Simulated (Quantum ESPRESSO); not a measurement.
## Single-point calculation of TiC

TiC (Fm-3m, 2 atoms in the cell), computed with Kohn-Sham DFT of a periodic cell, r2SCAN, SG15 PBE 1.2, no spin polarisation (Quantum ESPRESSO 7.5).

The structure derives from a Materials Project entry. The volume is scaled by 1.04.

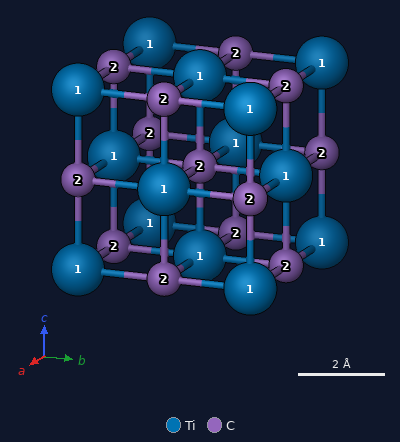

Fig. 1: The structure (ball-and-stick view of the cell 4 times as large as that of the calculation, set on its symmetry axes, seen slightly off an axis; atoms are numbered from 1 in the order of the input). Near neighbours in the crystal (not all of them lie inside the picture): Ti has 6 C at 2.19 Å; C has 6 Ti at 2.19 Å.

### Key numbers

- outcome: converged
- space group (tolerance 0.01 Å): Fm-3m (225)
- electrons treated: 16
- free energy: −1727.0074 eV
- Fermi energy: 14.223 eV
- gap on the k-point mesh: none (metallic)
- pressure: −10.18 GPa
- largest force (length of the vector): under 0.001 eV/Å
- hardware: 2 threads of Arm Neoverse V1, 24 GiB of memory available, shared host
- wall time: 3.5 min (CPU time 6.9 min)
- peak memory: 0.24 GiB

### Remarks

Further notes kept with the run: potentials made for another functional. Notes on the run: SCF correction compared to forces is large. Points of doubt noted for this run: coarse mesh; potentials made for another functional. The cell is under a tension of 10.2 GPa at this level, so it is not at its equilibrium volume.

### Input
```
&CONTROL
  calculation = 'scf'
  prefix = 'pwscf'
  outdir = './tmp'
  pseudo_dir = './pseudo'
  tprnfor = .true.
  tstress = .true.
  disk_io = 'nowf'
/
&SYSTEM
  ibrav = 0
  nat = 2
  ntyp = 2
  ecutwfc = 88
  nbnd = 14
  input_dft = 'r2scan'
  occupations = 'smearing'
  smearing = 'fd'
  degauss = 0.00367493
  nosym = .true.
  nr1 = 36
  nr2 = 36
  nr3 = 36
/
&ELECTRONS
  conv_thr = 1d-08
  electron_maxstep = 120
  mixing_beta = 0.5
/
ATOMIC_SPECIES
Ti    47.8670 Ti_ONCV_PBE-1.2.upf
C     12.0110 C_ONCV_PBE-1.2.upf
CELL_PARAMETERS angstrom
   0.0000000000    2.1942184125    2.1942184125
   2.1942184125    0.0000000000    2.1942184125
   2.1942184125    2.1942184125    0.0000000000
ATOMIC_POSITIONS crystal
Ti     0.0000000000    0.0000000000    0.0000000000
C      0.5000000000    0.5000000000    0.5000000000
K_POINTS automatic
8 8 8 0 0 0
```

Command:
```bash
OMP_NUM_THREADS=1 mpirun -n 2 pw.x -nk 2 -in pw.in > pw.out
```

### The program's output
```
This program is part of the open-source Quantum ESPRESSO suite
     for quantum simulation of materials; please cite
         "P. Giannozzi et al., J. Phys.:Condens. Matter 21 395502 (2009);
         "P. Giannozzi et al., J. Phys.:Condens. Matter 29 465901 (2017);
         "P. Giannozzi et al., J. Chem. Phys. 152 154105 (2020);
          URL
     in publications or presentations arising from this work. More details at

     IMPORTANT: XC functional enforced from input :
     Exchange-correlation= R2SCAN
                           (   0   0   0   0   0 497 498)
     Any further DFT definition will be discarded
     Please, verify this is what you really want

     K-points division:     npool     =       2
     Subspace diagonalization in iterative solution of the eigenvalue problem:
     a serial algorithm will be used

     G-vector sticks info
     --------------------
     sticks:   dense  smooth     PW     G-vecs:    dense   smooth      PW
     Sum         847     847    253                16049    16049    2733

     Using Slab Decomposition

     bravais-lattice index     =            0
     lattice parameter (alat)  =       5.8640  a.u.
     unit-cell volume          =     142.5825 (a.u.)^3
     number of atoms/cell      =            2
     number of atomic types    =            2
     number of electrons       =        16.00
     number of Kohn-Sham states=           14
     kinetic-energy cutoff     =      88.0000  Ry
     charge density cutoff     =     352.0000  Ry
     scf convergence threshold =      1.0E-08
     mixing beta               =       0.5000
     number of iterations used =            8  plain     mixing
     Exchange-correlation= R2SCAN
                           (   0   0   0   0   0 497 498)

     celldm(1)=   5.863997  celldm(2)=   0.000000  celldm(3)=   0.000000
     celldm(4)=   0.000000  celldm(5)=   0.000000  celldm(6)=   0.000000

     crystal axes: (cart. coord. in units of alat)
               a(1) = (   0.000000   0.707107   0.707107 )
               a(2) = (   0.707107   0.000000   0.707107 )
               a(3) = (   0.707107   0.707107   0.000000 )

     reciprocal axes: (cart. coord. in units 2 pi/alat)
               b(1) = ( -0.707107  0.707107  0.707107 )
               b(2) = (  0.707107 -0.707107  0.707107 )
               b(3) = (  0.707107  0.707107 -0.707107 )

     PseudoPot. # 1 for Ti read from file:
     Ti_ONCV_PBE-1.2.upf
     Pseudo is Norm-conserving, Zval = 12.0
     Generated using ONCVPSP code by D. R. Hamann
     Using radial grid of  602 points,  6 beta functions with:
                l(1) =   0
                l(2) =   0
                l(3) =   1
                l(4) =   1
                l(5) =   2
                l(6) =   2

     PseudoPot. # 2 for C  read from file:
     C_ONCV_PBE-1.2.upf
     Pseudo is Norm-conserving, Zval =  4.0
     Generated using ONCVPSP code by D. R. Hamann
     Using radial grid of  602 points,  4 beta functions with:
                l(1) =   0
                l(2) =   0
                l(3) =   1
                l(4) =   1

     atomic species   valence    mass     pseudopotential
     Ti               12.00    47.86700     Ti( 1.00)
     C                 4.00    12.01100     C ( 1.00)

     No symmetry found

   Cartesian axes

     site n.     atom                  positions (alat units)
         1        Ti     tau(   1) = (   0.0000000   0.0000000   0.0000000  )
         2        C      tau(   2) = (   0.7071068   0.7071068   0.7071068  )

     number of k points=   260  Fermi-Dirac smearing, width (Ry)=  0.0037

     Number of k-points >= 100: set verbosity='high' to print them.

     Dense  grid:    16049 G-vectors     FFT dimensions: (  36,  36,  36)

     WARNING: libxc functional with ID  497 depends
      on external parameters: check the user_guide of
      QE if you need to modify them or to check their
      default values.

     WARNING: libxc functional with ID  498 depends
      on external parameters: check the user_guide of
      QE if you need to modify them or to check their
      default values.

     Initial potential from superposition of free atoms

     starting charge      15.8833, renormalised to      16.0000
     Starting wfcs are random

     Self-consistent Calculation

     iteration #  1     ecut=    88.00 Ry     beta= 0.50
     Davidson diagonalization with overlap
     ethr =  1.00E-02,  avg # of iterations =  9.3

     total energy              =    -126.62935779 Ry
     estimated scf accuracy    <      16.02831387 Ry

     iteration #  2     ecut=    88.00 Ry     beta= 0.50
     Davidson diagonalization with overlap
     ethr =  1.00E-02,  avg # of iterations =  1.5

     total energy              =    -126.67697770 Ry
     estimated scf accuracy    <       3.40513377 Ry

     iteration #  3     ecut=    88.00 Ry     beta= 0.50
     Davidson diagonalization with overlap
     ethr =  1.00E-02,  avg # of iterations =  1.0

     total energy              =    -126.86285114 Ry
     estimated scf accuracy    <       2.73002452 Ry

     iteration #  4     ecut=    88.00 Ry     beta= 0.50
     Davidson diagonalization with overlap
     ethr =  1.00E-02,  avg # of iterations =  1.0

     total energy              =    -126.93200256 Ry
     estimated scf accuracy    <       0.00369626 Ry

     iteration #  5     ecut=    88.00 Ry     beta= 0.50
     Davidson diagonalization with overlap
     ethr =  2.31E-05,  avg # of iterations =  3.3

     total energy              =    -126.93267688 Ry
     estimated scf accuracy    <       0.00033613 Ry

     iteration #  6     ecut=    88.00 Ry     beta= 0.50
     Davidson diagonalization with overlap
     ethr =  2.10E-06,  avg # of iterations =  2.8

     total energy              =    -126.93269126 Ry
     estimated scf accuracy    <       0.00039711 Ry

     iteration #  7     ecut=    88.00 Ry     beta= 0.50
     Davidson diagonalization with overlap
     ethr =  2.10E-06,  avg # of iterations =  1.0

     total energy              =    -126.93270100 Ry
     estimated scf accuracy    <       0.00001925 Ry

     iteration #  8     ecut=    88.00 Ry     beta= 0.50
     Davidson diagonalization with overlap
     ethr =  1.20E-07,  avg # of iterations =  1.0

     total energy              =    -126.93270125 Ry
     estimated scf accuracy    <       0.00000199 Ry

     iteration #  9     ecut=    88.00 Ry     beta= 0.50
     Davidson diagonalization with overlap
     ethr =  1.24E-08,  avg # of iterations =  1.0

     total energy              =    -126.93270129 Ry
     estimated scf accuracy    <       0.00000043 Ry

     iteration # 10     ecut=    88.00 Ry     beta= 0.50
     Davidson diagonalization with overlap
     ethr =  2.71E-09,  avg # of iterations =  1.0

     End of self-consistent calculation

     Number of k-points >= 100: set verbosity='high' to print the bands.

     the Fermi energy is    14.2227 ev

!    total energy              =    -126.93270130 Ry
     estimated scf accuracy    <          4.8E-09 Ry
     smearing contrib. (-TS)   =      -0.00010051 Ry
     internal energy E=F+TS    =    -126.93260079 Ry

     The total energy is F=E-TS. E is the sum of the following terms:
     one-electron contribution =     -30.33527676 Ry
     hartree contribution      =      22.27774880 Ry
     xc contribution           =     -17.80212242 Ry
     ewald contribution        =    -101.07295041 Ry

     convergence has been achieved in  10 iterations

     Forces acting on atoms (cartesian axes, Ry/au):

     atom    1 type  1   force =    -0.00000008    0.00000000   -0.00000007
     atom    2 type  2   force =     0.00000008   -0.00000000    0.00000007

     Total force =     0.000000     Total SCF correction =     0.000000
     SCF correction compared to forces is large: reduce conv_thr to get better values

     Computing stress (Cartesian axis) and pressure

          total   stress  (Ry/bohr**3)                   (kbar)     P=     -101.80
  -0.00069199  -0.00000000  -0.00000000         -101.80       -0.00       -0.00
  -0.00000000  -0.00069199  -0.00000000           -0.00     -101.80       -0.00
  -0.00000000  -0.00000000  -0.00069199           -0.00       -0.00     -101.80

=------------------------------------------------------------------------------=
   JOB DONE.
=------------------------------------------------------------------------------=
```

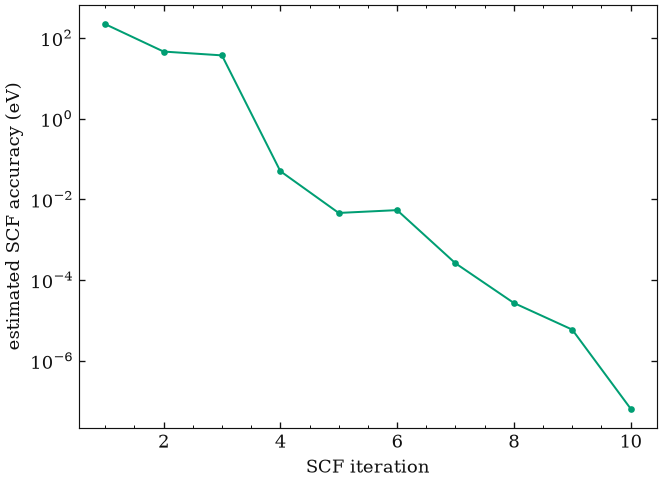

Fig. 2: Convergence of the self-consistent field: estimated SCF accuracy against the iteration. The field takes 10 iterations in all.
